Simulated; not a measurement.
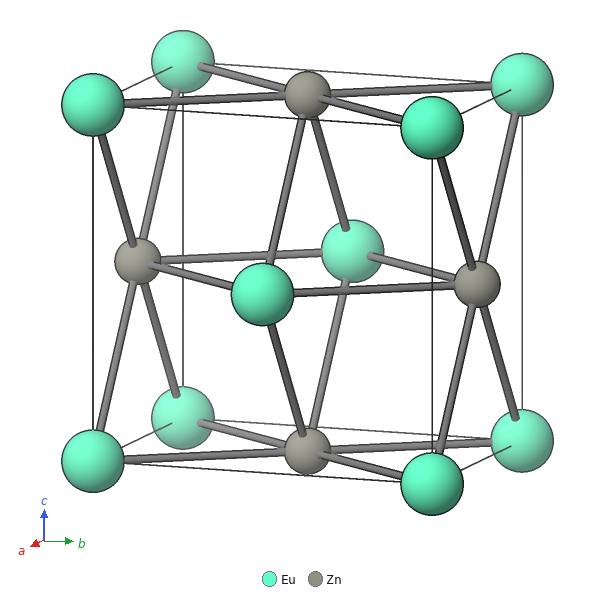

The image is a ball-and-stick drawing of a crystal, viewed slightly off an axis. The lines enclose the cell (the run's own, in a reduced setting); boundary atoms appear with their images.

```
CELL_PARAMETERS angstrom
0.00000 0.00000 -3.82814
-3.82814 -3.82814 0.00000
-3.82814 3.82814 0.00000
ATOMIC_POSITIONS crystal
Eu 0.00000 0.00000 0.00000
Eu 0.00000 0.50000 0.50000
Zn 0.50000 0.00000 0.50000
Zn 0.50000 0.50000 0.00000
```

Setup: DFT, PAW plane waves, PBE+U; an energy cutoff of 420 eV, k-points about 0.27 Å⁻¹ apart, cold smearing of 0.034 eV, U_eff = 3.30 eV on Eu f, collinear spins.

What moments result, and how are they ordered?

Answer. In the lowest state found: antiferromagnetic (within this cell). Site moments: 1 Eu +7.0 μB and 1 Eu −7.0 μB. The net spin moment of the whole cell is 0.0 μB.

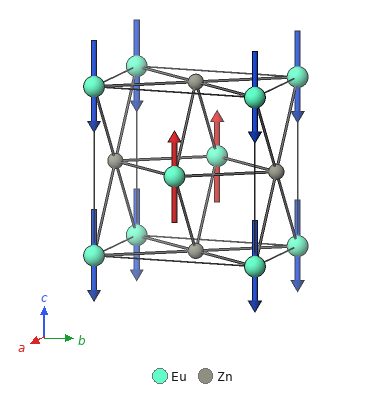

Arrows are the site magnetic moments above 0.25 μB; longer means larger, and red and blue are up and down (without spin-orbit coupling the axis itself is arbitrary).

About the cell: it is a structure as deposited in the Crystallography Open Database, scaled to 101.6 % of the listed volume, and it is unrelaxed. It was run through an electronic-structure code as a DFT input.

Timing: the run behind this (4 atoms in its input) took 3.4 min of wall time on one thread (processor not recorded). The program was a development build.
